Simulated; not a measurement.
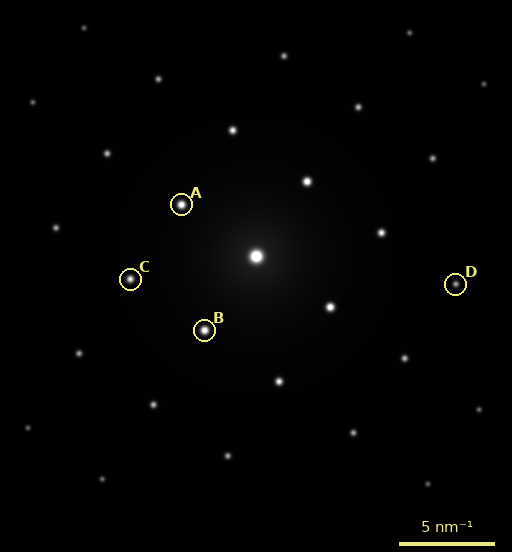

Kinematic zone-axis pattern, calculated for 80 keV electrons with B = 0.8 Å². The zone axis points towards the electron source and the pattern is seen from the source side.

The sample is NiO, space group Fm-3m (No. 225), a = 4.20 Å. Structure: the input geometry of an electronic-structure calculation (not necessarily at equilibrium).

Spot A is indexed -2 0 0 and spot B 0 -2 0.

**What are the indices of the remaining marked spots?**

C = A + B = -2 -2 0 (d = 1.485 Å). D = −2A − B = 4 2 0 (d = 0.939 Å).

**Find the zone axis.**

The cross product of A and B is parallel to [001]; every spot obeys hu + kv + lw = 0.

**What are the spacings of A and B and the angle between them?**

d(A) = 2.100 Å, d(B) = 2.100 Å, and the angle is 90.0°.

Run time: the calculation behind this (2 atoms in its input) took 2 s of wall time on 2 threads (processor not recorded). The program was a development build.
